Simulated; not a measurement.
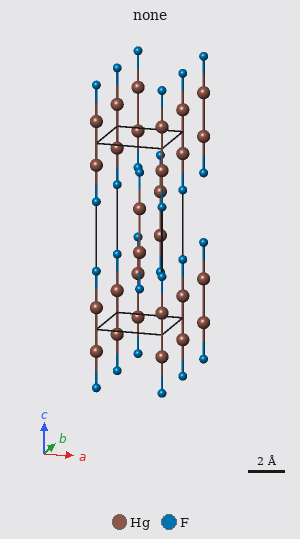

Crystalline HgF (set up in I4/mmm), relaxed (cell and atoms) with several dispersion corrections. The picture shows the result with none. The picture is a ball-and-stick view of the conventional cell (2 times the calculation's cell), repeated 1 × 2 × 1 with one cell outlined, seen slightly off an axis. Lengths and directions refer to the drawn axes.

Computed with an electronic-structure code: PBE, built-in PAW. Settings: plane-wave cutoff 420 eV; k-point mesh 10 × 10 × 10; occupations fermi-dirac; smearing width 0.05 eV; no spin polarisation; cell and atoms relaxed; force threshold 0.01 eV/Å.

| dispersion correction | volume (Å³/atom) | a (Å) | c (Å) |
| --- | --- | --- | --- |
| none | 20.622 | 3.890 | 10.900 |
| D4 | ? | ? | ? |
| D3(BJ) | 19.220 | 3.747 | 10.948 |
| D3(BJ)-ATM | 19.354 | 3.761 | 10.943 |

Estimate the missing row from the others, and compare with the calculation.

With D4 the volume falls between D3(BJ) (19.220) and D3(BJ)-ATM (19.354). The calculation gives 19.221 Å³/atom (a = 3.748 Å, c = 10.949 Å). In order of volume: D3(BJ) ≈ D4 < D3(BJ)-ATM < none; the spread is 7.3 %.

Whether another phase lies lower wasn't checked.

Timing: 4 timed runs behind this (inputs of 4 atoms) took 79 s to 1.8 min of wall time each, on 2 threads of Arm Neoverse V1. For example: PBE+D3(BJ) cell relaxation, 79 s; PBE+D4 cell relaxation, 80 s; PBE cell relaxation, 1.8 min. The times give a sense of scale, and aren't a controlled comparison. The hosts were shared with other jobs. The program was a development build.
